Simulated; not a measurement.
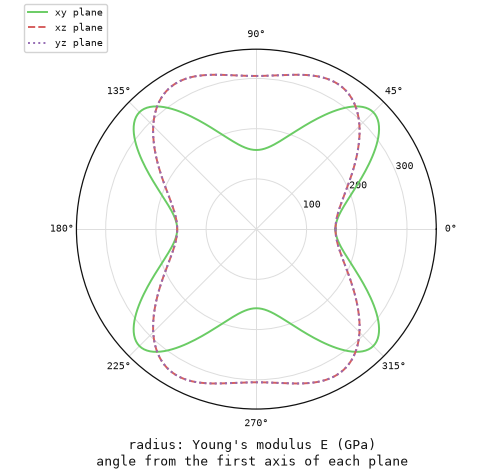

The figure shows the Young's modulus as a function of direction in the xy, xz and yz planes.

Calculation: elastic stress-strain coefficients at zero temperature from small strains of the given cell, Voigt order xx yy zz yz xz xy, Cartesian axes of the cell vectors; plane waves with PAW datasets, Γ-centred k mesh. Level: PBE, no spin polarisation.

For which of these solids was it computed?
A. TiTe₂, P-3m1 (No. 164), 28.3 Å³/atom, ions relaxed
B. GeP₃, R-3m (No. 166), 18.3 Å³/atom, ions relaxed
C. TiSi₄Mo, P4/mmm (No. 123), 13.9 Å³/atom, ions relaxed

Answer. C, TiSi₄Mo: E along x, y, z: 158, 158, 305 GPa. The others give: GeP₃, E along x, y, z: 122, 122, 37.7 GPa; TiTe₂, E along x, y, z: 56, 56, 8.38 GPa.

For GeP₃, limits of the calculation: metal sensitive to the k mesh.

For TiSi₄Mo, limits of the calculation: metal sensitive to the k mesh.

For TiTe₂, limits of the calculation: metal sensitive to the k mesh.

Timing: 3 timed runs behind this (PBE elastic-constant; inputs of 3 to 8 atoms) needed 8 to 20 min of wall time each, on one thread of various Intel Xeon processors. The hosts were shared with other jobs. The program was a development build.
